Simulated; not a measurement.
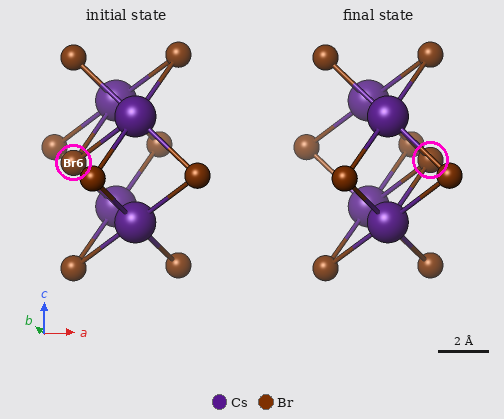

The two relaxed end points of a path for a defect cell of composition Cs8Br7 with a Br vacancy (15 atoms in the cell). Style: ball-and-stick. Shown: the atoms within 5.2 Å of the middle of the path, slightly off an axis. The moving atom is ringed, with any periodic copies. Bonds to atoms that aren't drawn are left out.

Theory: DFT, PAW plane waves, PBE.

The input:
```yaml
crystal:
  lattice:
    - [8.662738, 0.0, 0.0]
    - [0.0, 8.662738, 0.0]
    - [0.0, 0.0, 8.662738]
  atoms:
    - { symbol: Cs, position: [-0.00185652, 0.00035215, 0.00265662] }
    - { symbol: Br, position: [0.25399261, 0.24945215, 0.24977475] }
    - { symbol: Cs, position: [0.00209698, -0.00061878, 0.50005232] }
    - { symbol: Br, position: [0.25009202, 0.25099074, 0.74857877] }
    - { symbol: Cs, position: [-0.00101539, 0.50142533, 0.0032148] }
    - { symbol: Br, position: [0.25231905, 0.75475095, 0.24857544] }
    - { symbol: Cs, position: [-0.00076559, 0.50321169, 0.50051635] }
    - { symbol: Br, position: [0.24760062, 0.75338668, 0.74770757] }
    - { symbol: Cs, position: [0.50431991, 0.00121262, 0.00112409] }
    - { symbol: Br, position: [0.74682761, 0.24969494, 0.24878941] }
    - { symbol: Cs, position: [0.49860222, -0.00298718, 0.50208428] }
    - { symbol: Br, position: [0.75032072, 0.24931327, 0.74725821] }
    - { symbol: Cs, position: [0.49950035, 0.49726718, -0.00182877] }
    - { symbol: Cs, position: [0.50400732, 0.5007472, 0.50182335] }
    - { symbol: Br, position: [0.74756416, 0.7500639, 0.74851146] }
kpoints:
  mp_grid: { grid: [2, 2, 2] }
magnetization:
  spin_polarized: false
scf:
  occupations: { method: fermi_dirac, width: 0.05 }
hamiltonian:
  pseudopotentials: { kind: paw }
  xc: pbe
basis:
  ecutwfc: 420
neb:
  images: 3
  relax_end_points: true
  climbing: true
  f_tol: 0.05
  max_iterations: 40
  order_check: false
  final_atoms:
    - { symbol: Cs, position: [-0.00185652, 0.00035215, 0.00265662] }
    - { symbol: Br, position: [0.25399261, 0.24945215, 0.24977475] }
    - { symbol: Cs, position: [0.00209698, -0.00061878, 0.50005232] }
    - { symbol: Br, position: [0.25009202, 0.25099074, 0.74857877] }
    - { symbol: Cs, position: [-0.00101539, 0.50142533, 0.0032148] }
    - { symbol: Br, position: [0.75157925, 0.74654028, 0.25148758] }
    - { symbol: Cs, position: [-0.00076559, 0.50321169, 0.50051635] }
    - { symbol: Br, position: [0.24760062, 0.75338668, 0.74770757] }
    - { symbol: Cs, position: [0.50431991, 0.00121262, 0.00112409] }
    - { symbol: Br, position: [0.74682761, 0.24969494, 0.24878941] }
    - { symbol: Cs, position: [0.49860222, -0.00298718, 0.50208428] }
    - { symbol: Br, position: [0.75032072, 0.24931327, 0.74725821] }
    - { symbol: Cs, position: [0.49950035, 0.49726718, -0.00182877] }
    - { symbol: Cs, position: [0.50400732, 0.5007472, 0.50182335] }
    - { symbol: Br, position: [0.74756416, 0.7500639, 0.74851146] }
```

Command:
```bash
dft run input.yaml --threads 4 --pin off --max-ram 8192MiB --backend cpu --events-out ev --progress --plain --runs-dir out
```

What barrier does the band find between them, and by what path?

The barrier is about 0.63 eV in both directions, with image 2 at the top; the ends have the same energy. It is a vacancy jump: a nearby atom moves into the empty site and leaves its own site empty. A Br atom travels furthest, 4.33 Å from end to end, along +a, on a straight line. At the highest image its nearest neighbour (Cs) is 3.29 Å away, against 3.76 Å at the start, and the surrounding atoms stand up to 0.22 Å off the mean of their end positions. The band is converged.

Energies of the converged images:

| image | path (Å) | E (eV) |
| --- | --- | --- |
| 0 | 0.00 | 0.000 |
| 1 | 1.07 | 0.327 |
| 2 | 2.15 | 0.630 |
| 3 | 3.22 | 0.326 |
| 4 | 4.29 | 0.000 |

The geometry at the top of the path:

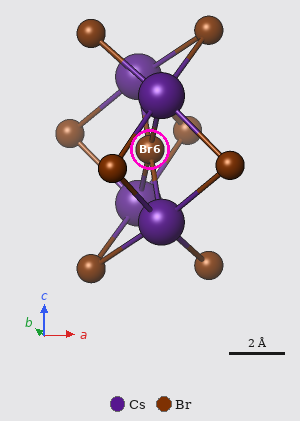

Limits of the set-up: the cell has an odd number of electrons but was run without spin polarisation.

Cost: 110 s on 4 threads of Arm Neoverse V2, with other jobs on the host, peak memory 2.2 GiB.
